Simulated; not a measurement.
```xyz
8
Lattice="6.3760 0.0000 0.0000 0.0000 6.3760 0.0000 0.0000 0.0000 6.3760" Properties=species:S:1:pos:R:3 pbc="T T T"
Cs    0.0000    0.0000    0.0000
Cs    3.1880    3.1880    0.0000
Cs    3.1880    0.0000    3.1880
Cs    0.0000    3.1880    3.1880
H     3.1880    0.0000    0.0000
H     0.0000    3.1880    0.0000
H     0.0000    0.0000    3.1880
H     3.1880    3.1880    3.1880
```

Space group Fm-3m.

Computed with DFT r2SCAN, scalar-relativistic, plane waves, PAW.

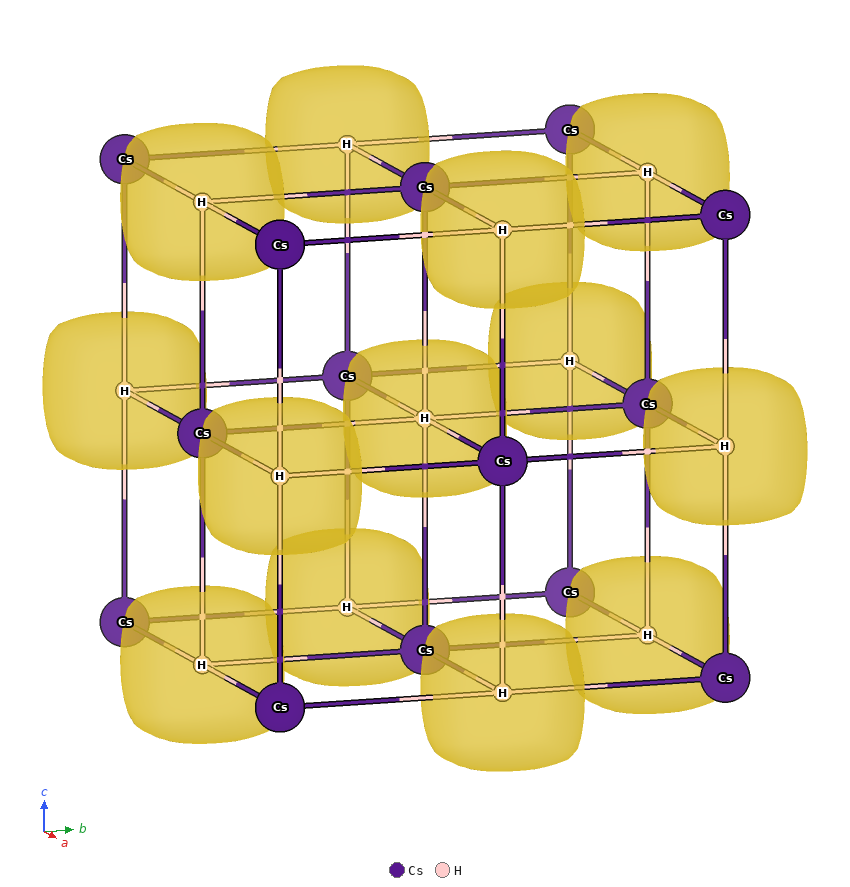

CsH. Isosurface of the electron localisation function at 0.75 (yellow), seen slightly off an axis. Only the valence region is drawn (cores and ρ < 0.01 e/Å³ removed). Sticks mark near contacts.

In a PAW calculation such maps are meaningful between the atoms, not at the nuclei.

### Describe the localisation domains.

The ELF exceeds this value in four regions around hydrogen nuclei, counted in one cell of 8 atoms. Regions shared between cells count once. Profiles from the grid: Cs–H (3.19 Å): the ELF climbs to about 1 towards the hydrogen.

### Does the calculation make it a metal, or give it a gap?

It is gapped, with a Kohn–Sham gap of 2.7 eV at the computed k-points (the band edges may lie off the mesh, which would make the gap smaller).

Cost: a run of the r2SCAN single point behind this (2 atoms in its input) took 5.9 s (wall time) on one thread of Arm Neoverse V1, with a peak memory of 0.47 GiB. Launch command: `dft run input.yaml --threads 1 --pin off --max-ram 2560MiB --backend cpu --events-out ev --progress --plain --runs-dir out`. The host was shared with other jobs. The program was a development build.
